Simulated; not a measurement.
Single-point calculation of SrTiO₃

System: SrTiO₃ (10 atoms in the cell).
Method: DFT, PBE, plane waves, PAW, Ueff = 4 eV on Ti d, no spin polarisation.

The structure derives from an entry of the Crystallography Open Database. Some settings of this run were made unusual or wrong on purpose. Figures and captions count atoms from 1; the log counts them from 0 in places.

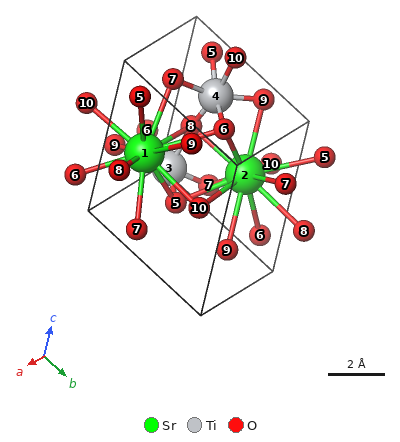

Fig. 1: The input geometry (ball-and-stick view of the cell of the calculation, seen slightly off an axis; bonded neighbours outside the cell are drawn too; atoms are numbered from 1 in the order of the input).

### Input file
```yaml
crystal:
  lattice:
    - [-2.7819673353, 2.7819673353, 3.9634425073]
    - [2.7819673353, -2.7819673353, 3.9634425073]
    - [2.7819673353, 2.7819673353, -3.9634425073]
  atoms:
    - { symbol: Sr, position: [0.7369489666, 0.1901393209, 0.4403551743] }
    - { symbol: Sr, position: [0.2258279221, 0.7308469328, 0.5241707658] }
    - { symbol: Ti, position: [0.0138205715, 0.0749996075, 0.0477245962] }
    - { symbol: Ti, position: [0.4568045179, 0.4831320024, -0.0576617188] }
    - { symbol: O, position: [0.2946251227, 0.3073382699, 0.0612075463] }
    - { symbol: O, position: [0.7394708144, 0.7272960206, -0.0255679156] }
    - { symbol: O, position: [0.7594941348, 0.2775913482, 1.0000099523] }
    - { symbol: O, position: [0.215564564, 0.2505712245, 0.5085974423] }
    - { symbol: O, position: [0.313752602, 0.7722154477, 0.0779274523] }
    - { symbol: O, position: [0.743690784, 0.6858698254, 0.4232367049] }
basis:
  ecutwfc: 420
kpoints:
  mp_grid: { grid: [6, 6, 6] }
hamiltonian:
  xc: pbe
  hubbard: { sites: [{ species: Ti, l: d, u_eff: 4.0 }] }
scf:
  occupations: { method: gaussian, width: 0.05 }
  convergence: { dr2_threshold: 1.0e-14 }
  max_iter: 50
output:
  forces: true
  eigenvalues: true
  stress: true
```

Machine: 2 threads of AMD EPYC (Zen 3), 32 GiB of memory available, shared host.

Launched with:
```bash
dft run input.yaml --threads 2 --pin off --max-ram 5120MiB --backend cpu --events-out ev --progress --plain --runs-dir out
```

### Log
```
Sr: projections on atomic orbitals take those of the free atom [Ar 3d10] 4s2 4p6 5s2, of charge +0.00 (hamiltonian.pseudopotentials.projection_atoms); the dataset's partial waves leave at most 2.8e-6 of an orbital's norm unspanned inside its sphere
Ti: projections on atomic orbitals take those of the free atom [Ne] 3s2 3p6 3d2 4s2, of charge +0.00 (hamiltonian.pseudopotentials.projection_atoms); the dataset's partial waves leave at most 4.1e-7 of an orbital's norm unspanned inside its sphere
O: projections on atomic orbitals take those of the free atom [He] 2s2 2p4, of charge +0.00 (hamiltonian.pseudopotentials.projection_atoms); the dataset's partial waves leave at most 1.9e-8 of an orbital's norm unspanned inside its sphere
Engine: dft, x86_64-unknown-linux-gnu
Pseudopotentials: kind: paw
Pseudopotential: Sr, paw, valence charge 10, recommended cutoff 420 eV (normal), Sr.paw
Pseudopotential: Ti, paw, valence charge 12, recommended cutoff 420 eV (normal), Ti.paw
Pseudopotential: O, paw, valence charge 6, recommended cutoff 420 eV (normal), O.paw
Functional definition: PBE
  parameter kappa = 0.804
  parameter beta = 0.06672455060314922
  exchange = pbe_x(kappa = kappa, mu = beta*pi^2/3)
  correlation = pbe_c(beta = beta)
Crystal: 10 atoms, lattice volume = 122.698 Å³
Basis set: ecut = 420 eV, 2421 PW (Γ), exchange–correlation on 80×80×80 points (8 copies of the dense FFT grid, shifted against one another)
Bands: 50, of which v1, the nominal top of the filled ones, is band 40 counted from 1 (39 counted from 0)
Symmetry: 1 space group operations
Space group: P1 (ITA 1), of the structure as read, at distance tolerance 5.0e-5 Å
k-points: 112 of 216 (time reversal used)
Non-local potential: Sr, projectors of the file, l = 0: 3, l = 1: 2, l = 2: 2
Non-local potential: Ti, projectors of the file, l = 0: 3, l = 1: 2, l = 2: 3, l = 3: 1
Non-local potential: O, projectors of the file, l = 0: 2, l = 1: 2, l = 2: 1
PAW form: soft (Blöchl's): semilocal exchange-correlation on the pseudo side does not see the compensation charge
PAW one-centre angular grid: Sr, 110 points (default); XC on 64 Gauss nodes
PAW one-centre angular grid: Ti, 590 points (default); XC on 64 Gauss nodes
PAW one-centre angular grid: O, 110 points (default); XC on 64 Gauss nodes
Initial density: superposition of atomic densities (chi_scale 0.1, normalization cell, long waves of neutral atoms under a Hubbard term (reshape's long-wave potential 0.01 eV rms, cloud 2.61 Å wide))
Initial wavefunctions: pseudopotential atomic-orbital guess
Functional: x = pbe(κ = 0.804, μ = 0.2195149727645171), c = pbe(β = 0.06672455060314922)
SCF iter   1: F=—  HF=-15498.970879 eV  |F-HF|=—  |Δ(HF+E_count)|=         —  Δρ=6.32e-2  dr2=6.12e0  ethr=3.10e-3  ⟨swp⟩=9.6  Hψ=29388  notcnv=0  defer=15
preconditioner: auto → Resta (q_TF=auto, 2.541 Å⁻¹)  ε∞=5.0  [insulator: Δε(μ)=2.284 eV  Ē_g=13.049 eV  σ=0.050 eV  W_gap=1.00  n_scr=26 (ndim 8)  ℏωp=26.0 eV  f_vac=0.000  D(μ)=0.00/eV (n_scr^D=0)  ε∞_Penn≈5.0]
SCF iter   2: F=—  HF=-15497.915093 eV  |F-HF|=—  |Δ(HF+E_count)|=    1.06e0  Δρ=3.69e-2  dr2=1.59e0  ethr=3.10e-3  ⟨swp⟩=3.0  Hψ=12133  notcnv=0  defer=284
SCF iter   3: F=—  HF=-15497.723162 eV  |F-HF|=—  |Δ(HF+E_count)|=   1.92e-1  Δρ=1.94e-2  dr2=6.28e-1  ethr=1.99e-3  ⟨swp⟩=2.7  Hψ=8268  notcnv=0  defer=284
SCF iter   4: F=—  HF=-15497.678997 eV  |F-HF|=—  |Δ(HF+E_count)|=   4.42e-2  Δρ=1.01e-2  dr2=1.28e-1  ethr=7.86e-4  ⟨swp⟩=3.1  Hψ=10076  notcnv=0  defer=284
SCF iter   5: F=—  HF=-15497.673975 eV  |F-HF|=—  |Δ(HF+E_count)|=   5.02e-3  Δρ=4.10e-3  dr2=1.77e-2  ethr=1.60e-4  ⟨swp⟩=3.3  Hψ=9911  notcnv=0  defer=237
SCF iter   6: F=—  HF=-15497.676286 eV  |F-HF|=—  |Δ(HF+E_count)|=   2.31e-3  Δρ=1.39e-3  dr2=2.29e-3  ethr=2.21e-5  ⟨swp⟩=2.0  Hψ=8262  notcnv=0  defer=237
SCF iter   7: F=—  HF=-15497.676903 eV  |F-HF|=—  |Δ(HF+E_count)|=   6.18e-4  Δρ=6.60e-4  dr2=4.75e-4  ethr=2.87e-6  ⟨swp⟩=2.0  Hψ=8487  notcnv=0  defer=237
SCF iter   8: F=—  HF=-15497.676965 eV  |F-HF|=—  |Δ(HF+E_count)|=   6.14e-5  Δρ=1.75e-4  dr2=3.48e-5  ethr=5.93e-7  ⟨swp⟩=2.0  Hψ=8723  notcnv=0  defer=237
SCF iter   9: F=—  HF=-15497.677002 eV  |F-HF|=—  |Δ(HF+E_count)|=   3.79e-5  Δρ=6.62e-5  dr2=5.57e-6  ethr=4.35e-8  ⟨swp⟩=2.0  Hψ=8466  notcnv=0  defer=237
SCF iter  10: F=—  HF=-15497.677007 eV  |F-HF|=—  |Δ(HF+E_count)|=   4.42e-6  Δρ=5.13e-5  dr2=2.86e-6  ethr=6.97e-9  ⟨swp⟩=2.0  Hψ=8345  notcnv=0  defer=237
SCF iter  11: F=—  HF=-15497.677007 eV  |F-HF|=—  |Δ(HF+E_count)|=   2.53e-7  Δρ=1.52e-5  dr2=2.84e-7  ethr=3.57e-9  ⟨swp⟩=2.0  Hψ=6328  notcnv=0  defer=237
SCF iter  12: F=—  HF=-15497.677007 eV  |F-HF|=—  |Δ(HF+E_count)|=   6.38e-8  Δρ=6.10e-6  dr2=4.02e-8  ethr=3.55e-10  ⟨swp⟩=2.0  Hψ=7387  notcnv=0  defer=237
SCF iter  13: F=—  HF=-15497.677007 eV  |F-HF|=—  |Δ(HF+E_count)|=  8.86e-10  Δρ=1.45e-6  dr2=2.65e-9  ethr=5.03e-11  ⟨swp⟩=2.0  Hψ=8499  notcnv=0  defer=237
SCF iter  14: F=—  HF=-15497.677007 eV  |F-HF|=—  |Δ(HF+E_count)|=  7.46e-10  Δρ=7.39e-7  dr2=7.58e-10  ethr=3.31e-12  ⟨swp⟩=2.0  Hψ=9600  notcnv=0  defer=237
SCF iter  15: F=—  HF=-15497.677007 eV  |F-HF|=—  |Δ(HF+E_count)|=  1.49e-10  Δρ=2.85e-7  dr2=1.23e-10  ethr=9.48e-13 (applied; sched 1.00e-12)  ⟨swp⟩=2.0  Hψ=7537  notcnv=0  defer=237
SCF iter  16: F=—  HF=-15497.677007 eV  |F-HF|=—  |Δ(HF+E_count)|=  2.00e-11  Δρ=1.70e-7  dr2=3.40e-11  ethr=1.53e-13 (applied; sched 1.00e-12)  ⟨swp⟩=2.0  Hψ=9232  notcnv=0  defer=237
SCF iter  17: F=—  HF=-15497.677007 eV  |F-HF|=—  |Δ(HF+E_count)|=    0.00e0  Δρ=6.27e-8  dr2=4.56e-12  ethr=4.25e-14 (applied; sched 1.00e-12)  ⟨swp⟩=2.0  Hψ=8386  notcnv=0  defer=237
SCF iter  18: F=—  HF=-15497.677007 eV  |F-HF|=—  |Δ(HF+E_count)|=    0.00e0  Δρ=2.35e-8  dr2=7.18e-13  ethr=5.70e-15 (applied; sched 1.00e-12)  ⟨swp⟩=2.0  Hψ=8723  notcnv=0  defer=237
SCF iter  19: F=—  HF=-15497.677007 eV  |F-HF|=—  |Δ(HF+E_count)|=  3.64e-12  Δρ=1.37e-8  dr2=2.23e-13  ethr=8.98e-16 (applied; sched 1.00e-12)  ⟨swp⟩=2.0  Hψ=8723  notcnv=0  defer=237
SCF iter  20: F=—  HF=-15497.677007 eV  |F-HF|=—  |Δ(HF+E_count)|=  3.64e-12  Δρ=6.03e-9  dr2=4.19e-14  ethr=2.79e-16 (applied; sched 1.00e-12)  ⟨swp⟩=2.0  Hψ=8504  notcnv=0  defer=237
SCF iter  21: F=-15497.677007 eV  HF=-15497.677007 eV  |F-HF|=5.46e-12  |Δ(HF+E_count)|=  3.64e-12  Δρ=2.47e-9  dr2=7.23e-15  ethr=1.00e-12  ⟨swp⟩=16.6  Hψ=23712  notcnv=0
SCF 1 converged in 21 iterations: F = -15497.677007 eV  dr2 = 7.23e-15
  greatest PAW one-centre occupation: 0.999 electrons in one spin orbital (limit 2), on the Ti atom at site 3 (counted from 0), in its partial waves of l = 0
```

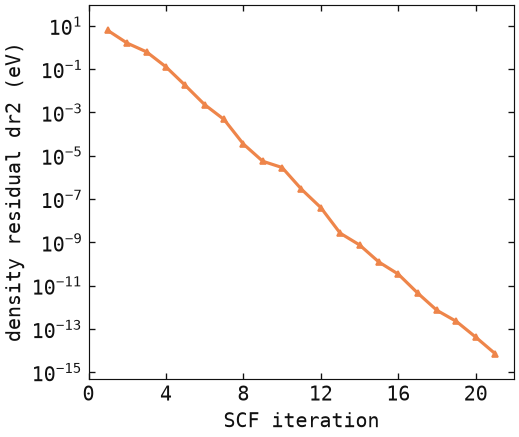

Fig. 2: Convergence of the self-consistent field: density residual dr2 against the SCF iteration. The residual falls at every step.

```
SCF converged after 21 iterations
Free energy (F): -15497.677007 eV
Harris-Foulkes:  -15497.677007 eV  (|F-HF|=5.46e-12)
Internal energy: -15497.677007 eV  (E = F + TS)
E sigma→0 (E₀):  -15497.677007 eV
Fermi energy:    11.324938 eV
--- Per-component energies (eV) ---
  E_band       = -446.841517
  E_kinetic    = 2104.199820
  E_local      = -5053.244812  (includes V_loc(G=0)·N_el)
  E_nonlocal   = 696.883408
  E_hartree    = 1788.197560
  E_xc         = -994.485574
  E_vxc        = -1146.497163  (∫ρ·V_xc dr)
  E_hubbard    = 6.944958  (on-site DFT+U / exact-exchange correction)
  E_vhub       = 4.732590  (the Hubbard potential's part of the band-sum identity)
  E_paw        = -8428.103741  (= ΣΔE_a)
  E_vpaw       = -629.325468  (= ΣTr[D̂ρ^β])
  E_aug_tail   = 0.014986  (compensation charges beyond the density's cutoff)
  E_ewald      = -5618.083614
  E_smearing   = -0.000000  (= −TS)
  E_closure    = 0.000000  (closes the sum)
  Σ components = -15497.677007   (vs F -15497.677007, Δ=0.00e0)
--- Forces (eV/Å), atoms counted from 1 ---
  atom   1  Sr     1.50569843    -0.13647970    -0.22781220
  atom   2  Sr     0.14092972    -1.04547697     1.70390798
  atom   3  Ti    -4.57145874    -1.39997554    -1.34249573
  atom   4  Ti     4.81808022     6.18676983     2.25526492
  atom   5  O     -1.16402111    -0.41461327    -5.16511379
  atom   6  O      0.29359402    -0.98116061     2.11947968
  atom   7  O     -2.76855958     1.26446119    -0.53226765
  atom   8  O     -3.35285900    -3.53786875    -0.36370631
  atom   9  O      1.92875228    -3.59371257     0.43784409
  atom  10  O      3.16984374     3.65805644     1.11489902
  max |Σ_I F_I| component: 5.57e-8 eV/Å
--- Stress (GPa, compression-positive) ---
       17.007455       5.655365      -0.487160
        5.655365      17.504756       0.695267
       -0.487160       0.695267       7.072472
  P = ⅓ Tr σ = 13.8616 GPa (138.616 kbar)
--- Band table (eV; the first three rows and the last of 112) ---
  k-point 0: bands = ["-48.2588", "-46.9301", "-24.5791", "-24.5170", "-24.4091", "-23.4952", "-23.3231", "-23.2338", "-23.0963", "-22.9030", "-8.5224", "-7.5882", "-7.0592", "-6.6254", "-5.9241", "-5.6594", "-5.4523", "-5.2804", "-5.0321", "-4.9329", "-4.6093", "-4.4167", "4.6289", "5.2256", "5.4128", "5.5018", "5.7057", "6.0764", "6.7784", "6.8674", "7.2296", "7.8264", "8.0755", "8.5887", "8.6714", "8.8201", "9.6400", "9.8270", "10.4710", "10.6444", "11.9997", "12.3454", "12.4625", "13.2067", "13.7283", "14.2910", "14.6726", "14.9200", "15.1018", "15.2421"]
  k-point 1: bands = ["-48.2587", "-46.9300", "-24.5799", "-24.5171", "-24.4093", "-23.5001", "-23.3235", "-23.2338", "-23.0889", "-22.9002", "-8.4971", "-7.7018", "-7.0958", "-6.6719", "-6.0775", "-5.6168", "-5.3988", "-5.1995", "-4.9249", "-4.8615", "-4.5395", "-4.3757", "4.7762", "5.1855", "5.4838", "5.5514", "5.6949", "5.8919", "6.6804", "6.7951", "7.1983", "7.6073", "7.9369", "8.5430", "8.5984", "8.7866", "9.2826", "9.7827", "10.3359", "10.4540", "12.1669", "12.3895", "12.4814", "13.5312", "13.8147", "14.3093", "14.7382", "14.8495", "15.4535", "15.6801"]
  k-point 2: bands = ["-48.2583", "-46.9295", "-24.5824", "-24.5174", "-24.4098", "-23.5079", "-23.3243", "-23.2340", "-23.0760", "-22.8942", "-8.4531", "-7.9244", "-7.1740", "-6.7710", "-6.2211", "-5.5802", "-5.2566", "-5.0748", "-4.8052", "-4.7568", "-4.3813", "-4.2563", "4.7509", "5.1356", "5.4785", "5.6361", "5.7073", "5.7335", "6.4916", "6.7191", "7.2117", "7.2760", "7.7646", "8.3356", "8.5056", "8.6858", "8.8774", "9.6991", "9.9681", "10.1015", "12.3623", "12.7114", "12.8260", "13.6663", "13.9693", "14.3062", "14.6845", "14.8644", "15.9878", "16.4048"]
  k-point 111: bands = ["-48.2580", "-46.9293", "-24.5801", "-24.5174", "-24.4136", "-23.4966", "-23.3344", "-23.2496", "-23.0643", "-22.8880", "-8.7303", "-7.6458", "-7.2234", "-6.8032", "-6.0014", "-5.8091", "-5.2033", "-5.0244", "-4.8980", "-4.7451", "-4.4175", "-3.9822", "4.5846", "4.7478", "5.2865", "5.4148", "5.6200", "6.5505", "6.6309", "6.8661", "7.0073", "7.3776", "7.8920", "8.0384", "8.2031", "8.7748", "8.8148", "9.2536", "9.4429", "10.4091", "12.4573", "12.9044", "13.1661", "13.6344", "14.0714", "14.3524", "14.6542", "14.7425", "15.7977", "16.6032"]
Occupation matrices written to [file]
```

### Outcome

```tsv
quantity	value
outcome	converged
space group (tolerance 0.01 Å)	P1 (1)
electrons treated	80
free energy	−15497.6770 eV
Fermi energy	11.325 eV
gap on the k-point mesh	1.35 eV
pressure	13.86 GPa
largest force (length of the vector)	8.159 eV/Å
wall time	70 s (CPU time 2.3 min)
peak memory	1.1 GiB
```

### Notes

This input holds a deliberate fault: an extremely tight threshold (`scf.convergence.dr2_threshold`). The threshold was met all the same, at the cost of more iterations.
